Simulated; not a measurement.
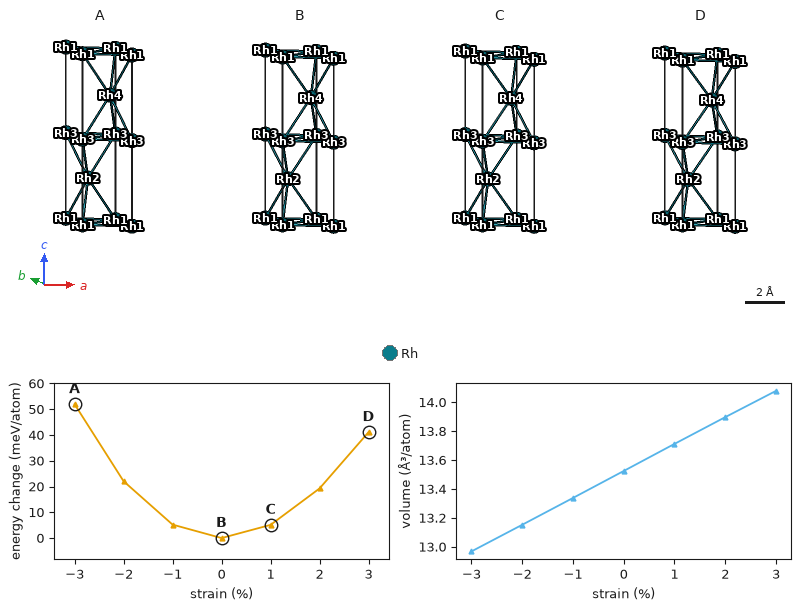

Members of a series of calculations on solid Rh (set up in P6_3/mmc), marked on the first curve. A ball-and-stick model of the cell of the calculation, seen slightly off an axis.

The calculation used an electronic-structure code, DFT PBEsol, scalar-relativistic, plane waves, PAW. Set-up: plane-wave cutoff 420 eV; k-point mesh 24 × 24 × 6; occupations gaussian; smearing width 0.1 eV; no spin polarisation.

### Which kind of strain is it, and how does the structure respond?

Biaxial strain in the a–b plane, c and atoms relaxed. A (strain −3.0 %): energy change 51.9 meV/atom, volume 12.97 Å³ per atom. B (strain 0.0 %): energy change 0.0 meV/atom, volume 13.52 Å³ per atom. C (strain 1.0 %): energy change 5.1 meV/atom, volume 13.71 Å³ per atom. D (strain 3.0 %): energy change 41.1 meV/atom, volume 14.08 Å³ per atom. The rest compares A with D. The volume changes by +8.6 %, with a = b 2.595 → 2.756 Å (+6.2 %), c 8.894 → 8.563 Å (−3.7 %). Among the bonded contacts that change: Rh–Rh 2.595 → 2.756 Å, Rh–Rh 2.681 → 2.667 Å.

Wall time of the runs with 4 atoms in the input, where recorded: PBEsol single point, 16 s; PBEsol cell relaxation (6 runs), 75 to 84 s each. They ran on one thread of Arm Neoverse V2. This isn't a like-for-like benchmark. The hosts were shared, so the times are rough. The program was a development build.
